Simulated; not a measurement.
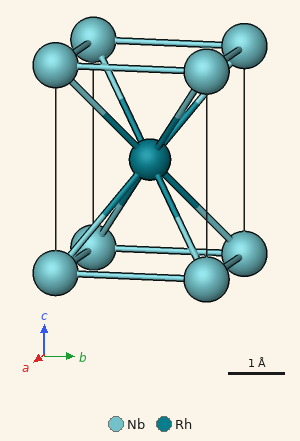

Normal modes of crystalline NbRh, space group P4/mmm (No. 123), at the zone centre. The picture is a ball-and-stick view of the cell of the calculation, seen slightly off an axis.

The calculation used an electronic-structure code, DFT PBEsol, scalar-relativistic, plane waves, PAW.

Input
```yaml
crystal:
  lattice:
    - [2.8297140604, 0.0, 0.0]
    - [0.0, 2.8297140604, 0.0]
    - [0.0, 0.0, 3.8334927951]
  atoms:
    - { symbol: Nb, position: [0.0, 0.0, 0.0] }
    - { symbol: Rh, position: [0.5, 0.5, 0.5] }
basis:
  ecutwfc: 420
kpoints:
  mp_grid: { grid: [14, 14, 12] }
hamiltonian:
  xc: pbesol
scf:
  occupations: { method: fermi_dirac, width: 0.15 }
output:
  eigenvalues: true
phonons:
  method: dfpt
  eigenvectors: true
```

Command:
```bash
dft run input.yaml --threads 1 --pin off --max-ram 3072MiB --backend cpu --events-out ev --progress --plain --runs-dir out
```

The frequencies depend somewhat on the k-mesh and the smearing.

Question: List the optical modes.

Answer: The calculation's cell holds 2 atoms, so there are 3 optical modes, in 2 levels. The optical modes span E_u + A₂u. No level is unstable.

| level | symmetry | frequency (cm⁻¹) | activity |
| --- | --- | --- | --- |
| 1 | E_u | 155 | infrared-active |
| 2 | A₂u | 218 | infrared-active |

In this calculation the crystal has no gap, so free carriers would screen its infrared response.

The modes drawn as arrows (one member of each degenerate set):

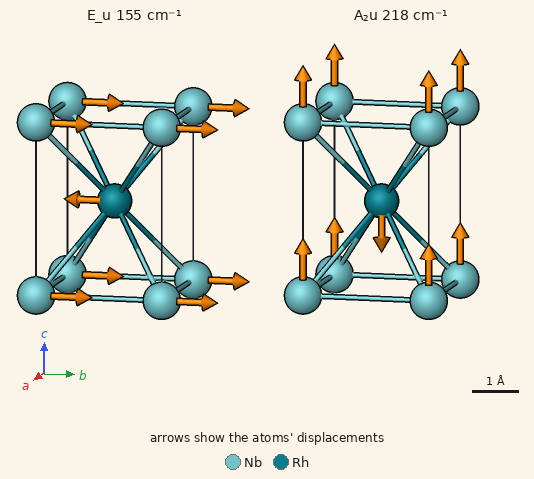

A run of the PBEsol phonon calculation behind this took 1.9 min (wall time) on one thread of Arm Neoverse V1, with a peak memory of 0.98 GiB. The host was shared, so the time is rough. The program was a development build.
